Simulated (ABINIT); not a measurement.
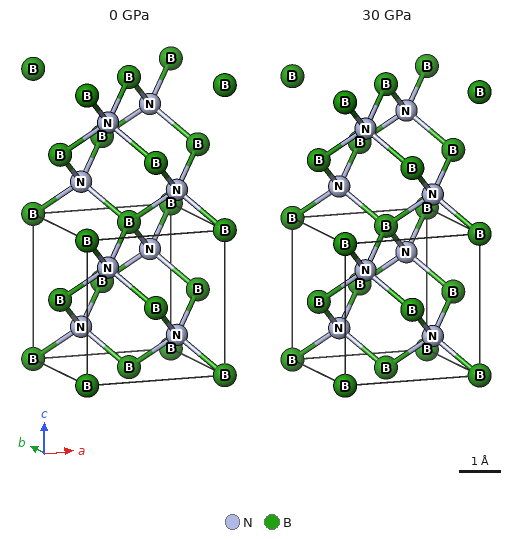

A crystal of BN (set up in F-43m), relaxed (cell and atoms) at several target pressures. The picture shows the first and the last member. A ball-and-stick model of the conventional cell (4 times the calculation's cell), repeated 1 × 1 × 2 with one cell outlined, seen slightly off an axis. Lengths and directions refer to the drawn axes.

Computed with ABINIT 10.8.3: PBE, JTH PAW PBE v2.0. Settings: plane-wave cutoff 707.5 eV; k-point mesh 13 × 13 × 13; occupations fermi-dirac; smearing width 0.05 eV; no spin polarisation.

```csv
pressure (GPa),volume (Å³/atom),a (Å)
0,5.955,3.625
5,5.877,3.609
10,?,?
20,5.669,3.566
30,5.548,3.541
```

Estimate the missing row from the others, and compare with the calculation.

Answer. Murnaghan's form V = V₀(1 + B′P/B₀)^(−1/B′), with V₀ = 5.955 Å³ from the row at zero pressure, fits the other rows with B₀ = 370 GPa and B′ = 3.75 (largest miss 0.000 Å³). At 10 GPa it gives 5.955 × (1 + 3.75 × 10/370)^(−1/3.75) = 5.804 Å³ per atom. The calculation gives 5.804 Å³/atom (a = 3.594 Å). The estimate is right to the digits shown. From the first member to the last: B–N 1.570 → 1.533 Å.

The whole series:

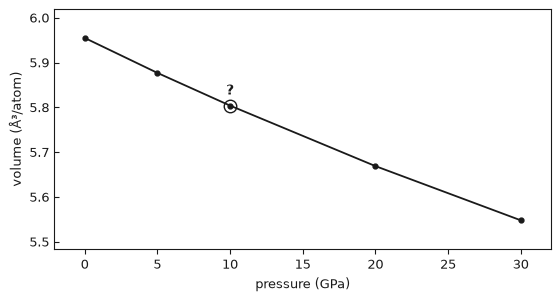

Whether another phase lies lower wasn't checked.

Run times: 5 timed runs behind this (PBE cell relaxation; inputs of 2 atoms) took 32 to 48 s of wall time each (median 46 s), on one thread of Arm Neoverse V1. Launch command: `abinit run.abi > log 2>&1`. The hosts were shared, so the times are rough.
